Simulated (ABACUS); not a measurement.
**Energy of TmAs along an even scaling of the cell**

System: TmAs (Fm-3m, 2 atoms in the cell).
Method: Kohn-Sham DFT of a periodic cell, PBE, PseudoDojo NC SR 0.4.1 PBE standard, lanthanides 3+ (f in core), spin-polarised (ABACUS 3.10.1).

The 7 runs differ only in the geometry, by an even scaling of the cell at fixed fractional positions. The structure derives from an entry of the Crystallography Open Database.

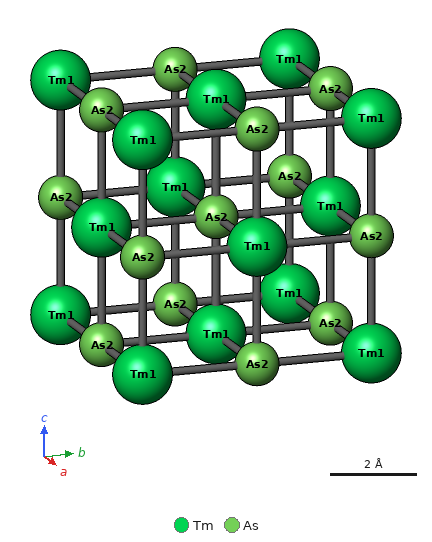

Figure 1. The structure of run 4 (ball-and-stick view of the cell 4 times as large as that of the calculation, set on its symmetry axes, seen slightly off an axis; atoms are numbered from 1 in the order of the input).

### The input of run 4
```
INPUT_PARAMETERS
suffix              TmAs
calculation         scf
basis_type          pw
pseudo_dir          ./
symmetry            1
dft_functional      pbe
ecutwfc             84
pseudo_rcut         10
nspin               2
nbands              17
ks_solver           dav
smearing_method     fd
smearing_sigma      0.00367493
scf_thr             1e-08
scf_nmax            100
mixing_type         broyden
mixing_beta         0.4
cal_force           1
cal_stress          1
kpar                4
```

### File STRU of run 4
```
ATOMIC_SPECIES
Tm 168.9342 Tm.upf
As 74.9216 As.upf

LATTICE_CONSTANT
1.8897261246

LATTICE_VECTORS
0.0000000000 2.8555000000 2.8555000000
2.8555000000 0.0000000000 2.8555000000
2.8555000000 2.8555000000 0.0000000000

ATOMIC_POSITIONS
Direct

Tm
0.0
1
0.0000000000 0.0000000000 0.0000000000 1 1 1 mag 0

As
0.0
1
0.5000000000 0.5000000000 0.5000000000 1 1 1 mag 0
```

### File KPT of run 4
```
K_POINTS
0
Gamma
8 8 8 0 0 0
```

Command:
```bash
OMP_NUM_THREADS=1 mpirun -np 4 abacus > log
```

Lattice vectors (Å) and fractional positions of run 4:
```
   0.000000    2.855500    2.855500
   2.855500    0.000000    2.855500
   2.855500    2.855500    0.000000
Tm  0.000000  0.000000  0.000000
As  0.500000  0.500000  0.500000
```

Run 6 differs from it as follows:
```diff
-0.0000000000 2.8555000000 2.8555000000
-2.8555000000 0.0000000000 2.8555000000
-2.8555000000 2.8555000000 0.0000000000
+0.0000000000 2.8930766776 2.8930766776
+2.8930766776 0.0000000000 2.8930766776
+2.8930766776 2.8930766776 0.0000000000
```

### Results, with one run withheld

```csv
run,volume per atom (Å³),"free energy per atom, from the lowest run given (meV)",pressure (GPa)
1,21.886,33.62,6.89
2,22.352,16.79,4.73
3,22.818,5.94,2.77
4,23.283,0.51,1.00
5,23.749,0.00,−0.61
6,24.215,?,?
7,24.680,11.88,−3.38
```

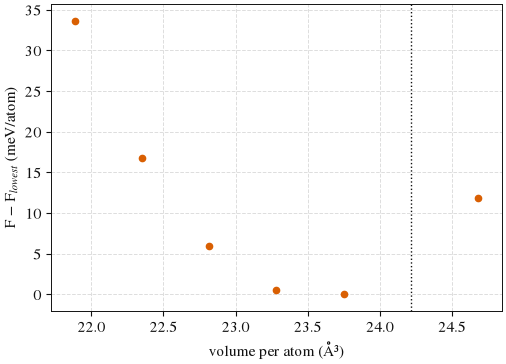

Figure 2. Free energy per atom of the runs given; the dotted line marks run 6.

What should run 6 give?

A cubic polynomial in V^(−2/3) (the Birch–Murnaghan form), fitted to the 6 runs given, misses them by at most 0.01 meV per atom. With x = V^(−2/3) − 0.12330 Å⁻², it reads F = 2.072 + 2954.2 x + 8.9839e+05 x² − 1.9526e+05 x³ (meV per atom). At run 6 it gives 3.93 meV per atom, and the run itself gives 3.93. The slope of the fit gives a pressure −dF/dV of −2.07 GPa there, and the run prints −2.06 GPa. The fit has its minimum at 23.567 Å³ per atom, where V d²F/dV² gives 80.4 GPa: the bulk modulus at this level, since symmetry fixes the shape and the positions.

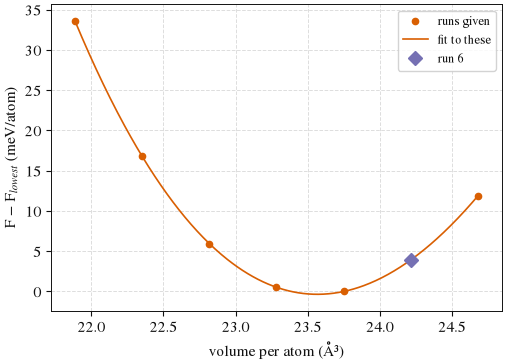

Figure 3. The fit and the withheld run.

### Some lines of the output (run 6)
```
[...]
 E_Fermi        0.7829863856         10.6530763003
 E_Fermi        0.7820017352         10.6396794440
 E_Fermi        0.7843386768         10.6714751666
 E_Fermi        0.7841173170         10.6684634121
 E_Fermi        0.7845498929         10.6743489092
 E_Fermi        0.7848739645         10.6787581290
 E_Fermi        0.7847573459         10.6771714519
 E_Fermi        0.7847378262         10.6769058724
 E_KS(sigma->0) -304.0768361318      -4137.1776012044
 E_Fermi        0.7847438475         10.6769877967
 final etot is -4137.1788693 eV
 EFERMI = 10.676987797 eV
 TOTAL-PRESSURE: -20.626072 KBAR
 !FINAL_ETOT_IS -4137.1788693313892509 eV
```

Notes: Points of doubt noted for this run: f electrons in core.

Cost: 7 timed runs behind this (PBE equation of state; inputs of 2 atoms) needed 20 to 21 s of wall time each (median 21 s), on 4 MPI ranks of Intel Xeon Platinum 8488C (Sapphire Rapids). The hosts were shared, so the times are rough.
